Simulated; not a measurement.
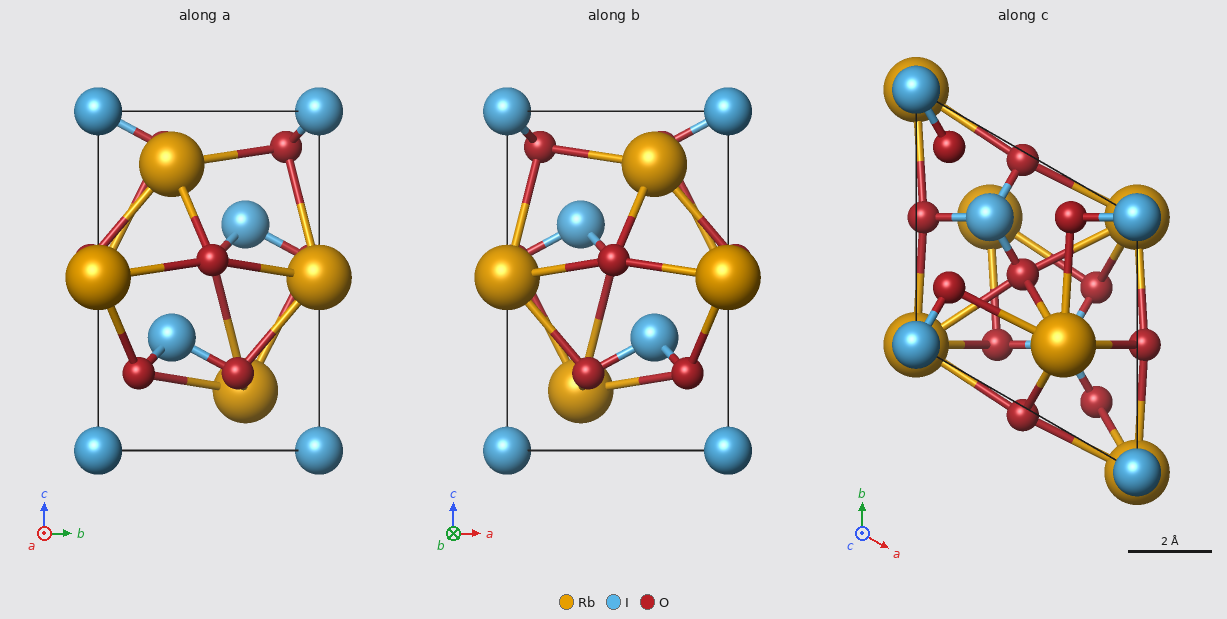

An orthographic ball-and-stick view of the structure, along the a axis, along the b axis and along the c axis. One conventional unit cell is framed, with atoms on its boundary repeated.

Edges and angles: a = 6.17 Å, b = 6.17 Å, c = 8.21 Å, α = 90.00°, β = 90.00°, γ = 120.00°.

The composition is RbIO3.

### What kind of lattice is this?

Rhombohedral (trigonal R) lattice; the crystal system is trigonal.

### What is the Hermann-Mauguin symbol of the space group?

R3m (No. 160), with Rb on 3a, I on 3a and O on 9b.

Its origin is a structure listed in the Materials Project. The cell was then strained or its atoms displaced on purpose. It was run through an electronic-structure code as a DFT input.

At this level of theory the run's own cell isn't at rest (compressed, at 5 GPa and force components up to 0.8 eV/Å), so its distances can differ from those at equilibrium, the more so the softer the solid.

The PBE single point behind this (5 atoms in its input) took 2.5 s (wall time) on 4 threads of Arm Neoverse V2, with a peak memory of 0.38 GiB. The host was shared with other jobs. The program was a development build.
